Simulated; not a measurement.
System: SiRu$_{2}$.

Input

```
crystal:
  lattice:
    - [5.3039810578, 0.0, 0.0]
    - [0.0, 4.0303853615, 0.0]
    - [0.0, 0.0, 7.4417375823]
  atoms:
    - { symbol: Si, position: [0.2991096413, 0.25, 0.9017156337] }
    - { symbol: Si, position: [0.7008903587, 0.75, 0.0982843663] }
    - { symbol: Si, position: [0.7991096413, 0.25, 0.5982843663] }
    - { symbol: Si, position: [0.2008903587, 0.75, 0.4017156337] }
    - { symbol: Ru, position: [0.5139284164, 0.75, 0.7879401026] }
    - { symbol: Ru, position: [0.4860715836, 0.25, 0.2120598974] }
    - { symbol: Ru, position: [0.0139284164, 0.75, 0.7120598974] }
    - { symbol: Ru, position: [0.9860715836, 0.25, 0.2879401026] }
    - { symbol: Ru, position: [0.8333637088, 0.25, 0.9348537463] }
    - { symbol: Ru, position: [0.1666362912, 0.75, 0.0651462537] }
    - { symbol: Ru, position: [0.3333637088, 0.25, 0.5651462537] }
    - { symbol: Ru, position: [0.6666362912, 0.75, 0.4348537463] }
basis:
  ecutwfc: 500
kpoints:
  mp_grid: { grid: [8, 10, 6] }
hamiltonian:
  xc: r2scan
scf:
  occupations: { method: gaussian, width: 0.1 }
output:
  forces: true
  stress: true
  eigenvalues: true
  write_density: true
  write_potential: true
  elf: true
  volumetric_format: npy
relax:
  adjacent_minimum: "off"
  f_tol: 0.005
  max_steps: 50
  cell: { stress_tol: 0.05 }
```

Command:

```sh
dft run input.yaml --threads 4 --pin off --max-ram 10240MiB --backend cpu --events-out ev --progress --plain --runs-dir out
```

Below, planes, directions and counts refer to the conventional cell (a = 5.26 Å, b = 4.01 Å, c = 7.39 Å, α = 90.00°, β = 90.00°, γ = 90.00°).

The fields are those of the relaxed geometry.

Space group Pnma; a cell that goes back to a database of computed crystals (as listed there, or changed since), not necessarily the ambient phase; computed without spin polarisation.

Theory: DFT r2SCAN, scalar-relativistic, plane waves, PAW.

### What will maps of the valence pseudo-density and electron localisation function show?

Si–Ru (2.47 Å): ρ is about 0.5 e/Å³ halfway; the ELF peaks at about 0.70 in the valence shell of Si, 0.9 Å from its nucleus, and is about 0.45 at the midpoint.
Si–Ru (2.47 Å): ρ at the midpoint is about 0.5 e/Å³; the ELF peaks at about 0.70 in the valence shell of Si, 0.9 Å from its nucleus, and is about 0.45 at the midpoint.
Si–Ru (2.82 Å): the density is about 0.27 e/Å³ at the midpoint; the ELF peaks at about 0.55 in the valence shell of Si, 1.0 Å from its nucleus, and drops to about 0.20 between the two atoms (no shared electron pair shows on this line).

### Metal or insulator at this level of theory?

It is gapless in this calculation (a metal or semimetal).

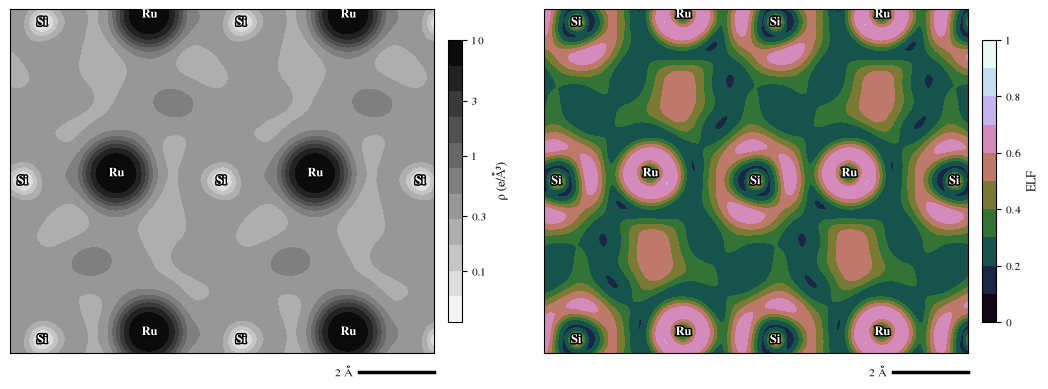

Computed valence pseudo-density and electron localisation function on the (011) plane of the conventional cell, in this order. 

A run of the r2SCAN cell relaxation behind this (12 atoms in its input) took 6.5 min (wall time) on 4 threads of Intel Xeon Platinum 8259CL (Skylake/Cascade Lake), with a peak memory of 2 GiB. The host was shared, and the program was a development build.
